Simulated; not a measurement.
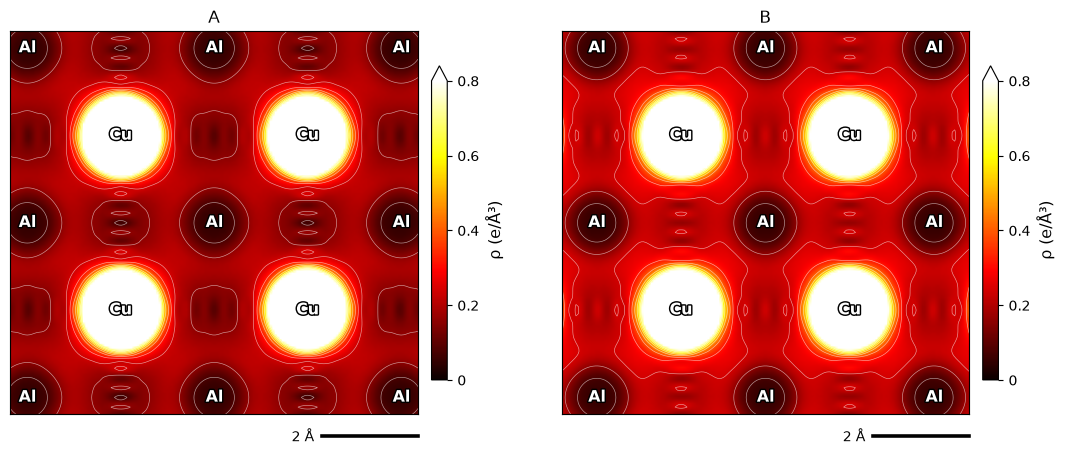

AlCu3. The valence electron density of two cells that differ in size and shape, on the (100) plane of each (indices in the axes of the calculation cell), at one length scale and on one colour scale: A has 13.7 Å³ an atom and B 11.1.

Space group Cmmm; a point of a scan over the structure, not its minimum; a cell that goes back to a database of computed crystals (as listed there, or changed since), not necessarily the ambient phase; computed without spin polarisation; PAW files of the earlier set (soft_1).

These are results of DFT PBEsol, scalar-relativistic, plane waves, PAW, not measurements.

> What changes from the larger cell to the smaller?

From the larger cell to the smaller, one Al–Cu contact goes from 2.66 to 2.52 Å, and the density at its midpoint from 0.23 to 0.29 e/Å³; the pressure goes from −15 to 14 GPa.

Time and hardware: of two timed runs behind this (PBEsol single point; inputs of 4 atoms), the shorter needed 15 s of wall time and the longer 16 s, on 2 threads of Intel Xeon 6975P-C (Granite Rapids). The hosts were shared, so the times are rough. The program was a development build.
